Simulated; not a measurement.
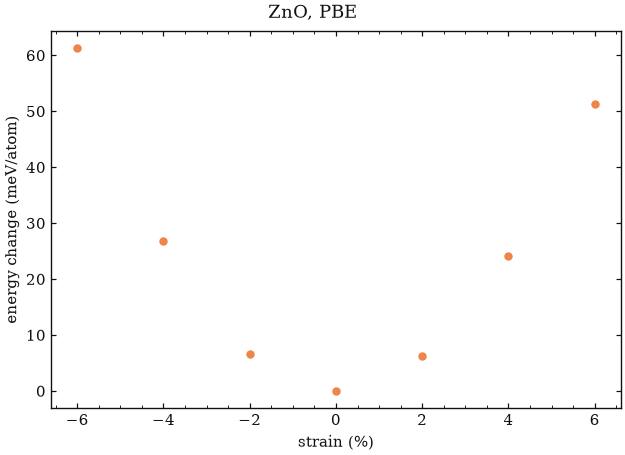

Plotted: energy change against strain for ZnO, space group P6_3mc (No. 186).

The given structure:
```
CELL_PARAMETERS angstrom
3.27939 0.00000 0.00000
-1.63970 2.84004 0.00000
0.00000 0.00000 5.29323
ATOMIC_POSITIONS crystal
Zn 0.66667 0.33333 0.50060
Zn 0.33333 0.66667 0.00060
O 0.66667 0.33333 0.87971
O 0.33333 0.66667 0.37971
```

Method: energy, stress and cell of a relaxed crystal along a series of strains, atoms and what the cell freedom names relaxed within the symmetry; plane waves with PAW datasets, Γ-centred k mesh; energies extrapolated to zero smearing. Level: PBE, no spin polarisation.

wave cutoff 420 eV; k mesh 12×12×6; occupations Gaussian; smearing width 0.02 eV; strain kind biaxial in the ab plane; cell freedom length and tilt of c free.

From this curve and the settings, what does the calculation give for the band gap, volume change and c/a at the same points?

The band gap stays open and runs from 0.613 eV at strain −6 % to 0.742 eV at 6 %, with its largest value, 0.753 eV, at 2 %. The volume change rises from −6.97 % at strain −6 % to 5.17 % at 6 %. The c/a falls from 1.8079 at strain −6 % to 1.4252 at 6 %.

| strain (%) | band gap (eV) | volume change (%) | c/a |
| --- | --- | --- | --- |
| −6 | 0.613 | −6.97 | 1.8079 |
| −4 | 0.671 | −4.54 | 1.7416 |
| −2 | 0.716 | −2.21 | 1.6770 |
| 0 | 0.744 | 0.00 | 1.6141 |
| 2 | 0.753 | 2.09 | 1.5527 |
| 4 | 0.749 | 3.91 | 1.4910 |
| 6 | 0.742 | 5.17 | 1.4252 |

Limits of the calculation: a crossing between the sampled k points may be missed.

Wall times with 4 atoms in the input: PBE single point, 8.1 s on one thread of Arm Neoverse V1; PBE cell relaxation (6 runs), 43 to 77 s each on one thread of Intel Xeon Platinum 8375C (Ice Lake). Launch command: `dft run input.yaml --threads 1 --pin off --max-ram 2560MiB --backend cpu --events-out ev --progress --plain --runs-dir out`. Each time covers all that its run computed. The hosts were shared, and the program was a development build.
